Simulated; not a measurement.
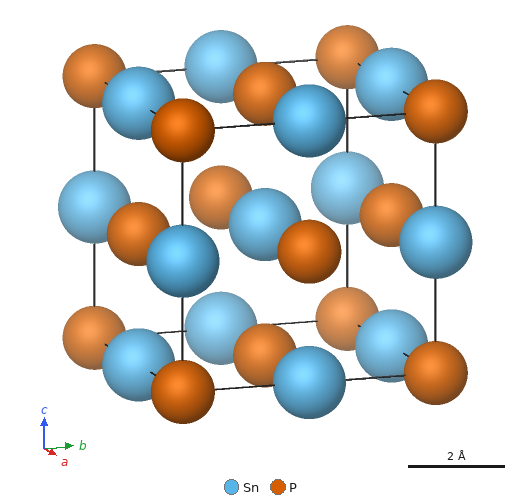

An orthographic spheres-only view of the structure, slightly off an axis. Atoms at the boundary of the conventional unit cell (the box) are drawn once for each face, edge or corner they touch.

Q: Count the atoms and give the formula.

A: SnP. The cell holds 4 Sn, 4 P, counting shared atoms by their share.

Q: Which of the Bravais lattices applies?

A: Face-centred cubic.

Q: State the space group and its number.

A: Fm-3m (No. 225), with Sn on 4b and P on 4a.

Q: Name the structure type.

A: Rock salt (NaCl type).

The model was built from a structure listed in the Materials Project. The cell was then strained or its atoms displaced on purpose. A calculation with the program used it as input.

Time and hardware: the run behind this (2 atoms in its input) took 9.7 s of wall time on one thread of AMD EPYC 7R43 (Zen 3), with a peak memory of 0.35 GiB. The host was shared with other jobs. The program was a development build.
